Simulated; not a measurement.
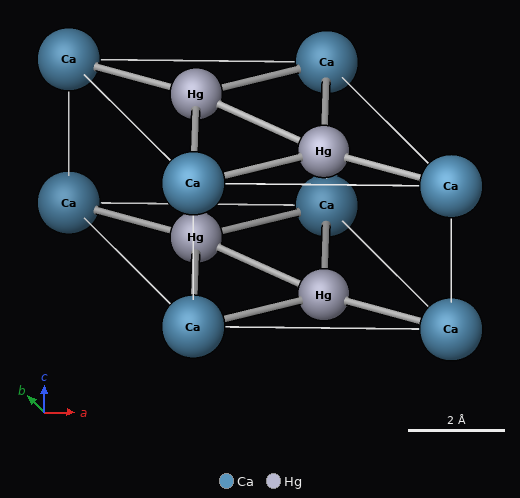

**Figure 1.** The structure (ball-and-stick view of the cell of the calculation, seen at an oblique angle). Near neighbours in the crystal (not all of them lie inside the picture): Ca has 6 Hg at 3.13 Å; Hg has 3 Ca at 3.13 Å and 3 Hg at 3.14 Å.

## Run report: CaHg$_{2}$, single-point calculation

System: CaHg$_{2}$ (P-3m1, 3 atoms in the cell).
Method: DFT PBE, scalar-relativistic, plane waves, PAW, no spin polarisation.

The structure derives from a Materials Project entry. It belongs to a series of runs on one base structure; here: as before, with the keys of group bands set back to the reference's.

The input
```yaml
crystal:
  lattice:
    - [5.4058057195, 0.0, 0.0]
    - [-2.7029028597, 4.681565081, 0.0]
    - [0.0, 0.0, 3.589869]
  atoms:
    - { symbol: Ca, position: [0.0, 0.0, 0.0] }
    - { symbol: Hg, position: [0.6666666667, 0.3333333333, 0.946832] }
    - { symbol: Hg, position: [0.3333333333, 0.6666666667, 0.053168] }
basis:
  ecutwfc: 420
kpoints:
  mp_grid: { grid: [3, 3, 4] }
hamiltonian:
  xc: pbe
scf:
  occupations: { method: fermi_dirac, width: "0.02 Ry" }
  max_iter: 75
output:
  forces: true
  stress: true
  eigenvalues: true
```

Hardware: 1 thread of an x86-64 CPU, shared host.

Launched with:
```bash
dft run input.yaml --threads 1 --pin off --max-ram 1331MiB --backend cpu --events-out ev --progress --plain --runs-dir out
```

Output
```
band count auto-derived: 32 (N_el = 50.0; filled up to band 25; 30 by the electrons, moments and atoms)
Engine: dft, x86_64-unknown-linux-gnu
Pseudopotentials: kind: paw
Pseudopotential: Ca, paw, valence charge 10, recommended cutoff 420 eV (normal), Ca.paw
Pseudopotential: Hg, paw, valence charge 20, recommended cutoff 420 eV (normal), Hg.paw
Functional definition: PBE
  parameter kappa = 0.804
  parameter beta = 0.06672455060314922
  exchange = pbe_x(kappa = kappa, mu = beta*pi^2/3)
  correlation = pbe_c(beta = beta)
Crystal: 3 atoms, lattice volume = 90.851 Å³
Basis set: ecut = 420 eV, 1733 PW (Γ), exchange–correlation on 80×80×48 points (8 copies of the dense FFT grid, shifted against one another)
Bands: 32, of which v1, the nominal top of the filled ones, is band 25 counted from 1 (24 counted from 0)
Symmetry: 12 space group operations
Space group: P-3m1 (ITA 164), of the structure as read, at distance tolerance 4.5e-5 Å
k-points: 10 of 36
Non-local potential: Ca, projectors of the file, l = 0: 3, l = 1: 2, l = 2: 2
Non-local potential: Hg, projectors of the file, l = 0: 3, l = 1: 2, l = 2: 2, l = 3: 1
PAW form: soft (Blöchl's): semilocal exchange-correlation on the pseudo side does not see the compensation charge
PAW one-centre angular grid: Ca, 110 points (default); XC on 64 Gauss nodes
PAW one-centre angular grid: Hg, 590 points (default); XC on 64 Gauss nodes
Initial density: superposition of atomic densities (neutral atoms: chi_scale 0, normalization atom), corrected by the library's trained network
Initial wavefunctions: pseudopotential atomic-orbital guess
Functional: x = pbe(κ = 0.804, μ = 0.2195149727645171), c = pbe(β = 0.06672455060314922)
SCF iter   1: F=—  HF=-29444.482924 eV  |F-HF|=—  |Δ(HF+E_count)|=         —  Δρ=2.35e-3  dr2=1.14e-2  ethr=1.77e-3  ⟨swp⟩=8.0  Hψ=1512  notcnv=0
preconditioner: auto → Kerker (q_TF=auto, 2.470 Å⁻¹)  [metal: Δε(μ)=0.343 eV  Ē_g=8.768 eV  σ=0.272 eV  W_gap=0.30  n_scr=26 (ndim 8)  ℏωp=19.9 eV  f_vac=0.000  D(μ)=1.97/eV (n_scr^D=8)]
SCF iter   2: F=—  HF=-29444.482382 eV  |F-HF|=—  |Δ(HF+E_count)|=   5.42e-4  Δρ=1.57e-3  dr2=5.81e-3  ethr=2.29e-5  ⟨swp⟩=1.3  Hψ=420  notcnv=0
SCF iter   3: F=—  HF=-29444.481173 eV  |F-HF|=—  |Δ(HF+E_count)|=   1.21e-3  Δρ=4.95e-4  dr2=2.11e-4  ethr=1.16e-5  ⟨swp⟩=2.1  Hψ=485  notcnv=0
SCF iter   4: F=—  HF=-29444.481145 eV  |F-HF|=—  |Δ(HF+E_count)|=   2.80e-5  Δρ=1.60e-4  dr2=3.30e-5  ethr=4.23e-7  ⟨swp⟩=2.1  Hψ=513  notcnv=0
SCF iter   5: F=—  HF=-29444.481132 eV  |F-HF|=—  |Δ(HF+E_count)|=   1.31e-5  Δρ=6.13e-5  dr2=5.60e-6  ethr=6.59e-8  ⟨swp⟩=2.0  Hψ=365  notcnv=0
SCF iter   6: F=—  HF=-29444.481132 eV  |F-HF|=—  |Δ(HF+E_count)|=   4.18e-7  Δρ=1.83e-5  dr2=7.13e-7  ethr=1.12e-8  ⟨swp⟩=2.3  Hψ=491  notcnv=0
SCF iter   7: F=-29444.481132 eV  HF=-29444.481132 eV  |F-HF|=1.53e-8  |Δ(HF+E_count)|=   5.32e-8  Δρ=6.40e-6  dr2=3.94e-8  ethr=2.00e-10  ⟨swp⟩=3.5  Hψ=1209  notcnv=0
SCF 1 converged in 7 iterations: F = -29444.481132 eV  dr2 = 3.94e-8
  greatest PAW one-centre occupation: 1.000 electrons in one spin orbital (limit 2), on the Hg atom at site 2 (counted from 0), in its partial waves of l = 0
SCF converged after 7 iterations
Free energy (F): -29444.481132 eV
Harris-Foulkes:  -29444.481132 eV  (|F-HF|=1.53e-8)
Internal energy: -29444.018722 eV  (E = F + TS)
E sigma→0 (E₀):  -29444.249927 eV
Entropy (-TS):   -0.462410 eV (-154.137 meV/atom)
Fermi energy:    9.977494 eV
--- Per-component energies (eV) ---
  E_band       = -1105.769485
  E_kinetic    = 1486.551181
  E_local      = -7155.737241  (includes V_loc(G=0)·N_el)
  E_nonlocal   = 206.174262
  E_hartree    = 3001.059084
  E_xc         = -578.668648
  E_vxc        = -696.436306  (∫ρ·V_xc dr)
  E_paw        = -20746.933227  (= ΣΔE_a)
  E_vpaw       = -948.441310  (= ΣTr[D̂ρ^β])
  E_aug_tail   = 0.001854  (compensation charges beyond the density's cutoff)
  E_ewald      = -5656.465987
  E_smearing   = -0.462410  (= −TS)
  E_closure    = 0.000000  (closes the sum)
  Σ components = -29444.481132   (vs F -29444.481132, Δ=0.00e0)
--- Forces (eV/Å), atoms counted from 1 ---
  atom   1  Ca     0.00000000     0.00000000    -0.00000000
  atom   2  Hg    -0.00000000    -0.00000000    -0.05829147
  atom   3  Hg     0.00000000     0.00000000     0.05829147
  max |Σ_I F_I| component: 1.85e-17 eV/Å
--- Stress (GPa, compression-positive) ---
        1.425512      -0.000000      -0.000000
       -0.000000       1.425512      -0.000000
       -0.000000      -0.000000      -1.429993
  P = ⅓ Tr σ = 0.4737 GPa (4.737 kbar)
--- Band table (eV; the first three rows and the last of 10) ---
  k-point 0: bands = ["-105.1935", "-105.1927", "-53.6596", "-53.6596", "-53.6421", "-53.6421", "-53.5604", "-53.5583", "-31.8972", "-12.9207", "-12.8915", "-12.8915", "2.1635", "2.6599", "2.6599", "2.8103", "2.8103", "2.8951", "2.9360", "3.1022", "3.1022", "3.3427", "3.3427", "8.6506", "9.5719", "9.5719", "10.4348", "12.9782", "12.9782", "13.6363", "13.6363", "15.5169"]
  k-point 1: bands = ["-105.1935", "-105.1927", "-53.6595", "-53.6595", "-53.6420", "-53.6420", "-53.5623", "-53.5601", "-31.8902", "-13.0062", "-12.8823", "-12.8823", "2.2576", "2.6565", "2.6565", "2.7465", "2.7465", "3.0316", "3.0316", "3.2620", "3.2620", "3.2651", "3.7361", "9.1004", "10.0889", "10.0889", "10.5242", "12.1918", "12.1918", "13.2327", "14.6308", "14.6308"]
  k-point 2: bands = ["-105.1935", "-105.1926", "-53.6593", "-53.6593", "-53.6419", "-53.6419", "-53.5641", "-53.5618", "-31.8832", "-13.0902", "-12.8732", "-12.8732", "2.3380", "2.6335", "2.6335", "2.6575", "2.6575", "3.0201", "3.0201", "3.1821", "3.1821", "3.6014", "5.3165", "7.9935", "10.6465", "10.6465", "10.6772", "11.7846", "11.7846", "13.6968", "14.6674", "15.3279"]
  k-point 9: bands = ["-105.1931", "-105.1931", "-53.6608", "-53.6507", "-53.6507", "-53.6404", "-53.5629", "-53.5629", "-31.8829", "-13.0900", "-12.8752", "-12.8752", "2.2518", "2.4743", "2.4743", "2.5883", "2.8571", "2.8571", "3.2136", "3.4696", "3.4696", "3.5007", "6.8217", "6.8217", "9.6320", "9.7335", "9.7335", "12.0574", "12.8322", "12.8322", "13.3744", "13.3744"]
```

Results in brief

| quantity | value |
| --- | --- |
| outcome | converged |
| space group (tolerance 0.01 Å) | P-3m1 (164) |
| electrons treated | 50 |
| free energy | −29444.4811 eV |
| Fermi energy | 9.977 eV |
| gap on the k-point mesh | none (metallic) |
| pressure | 0.47 GPa |
| largest force (length of the vector) | 0.058 eV/Å |
| wall time | 3.1 s |
| peak memory | 0.34 GiB |

Spin–orbit coupling is left out, which matters for Hg.
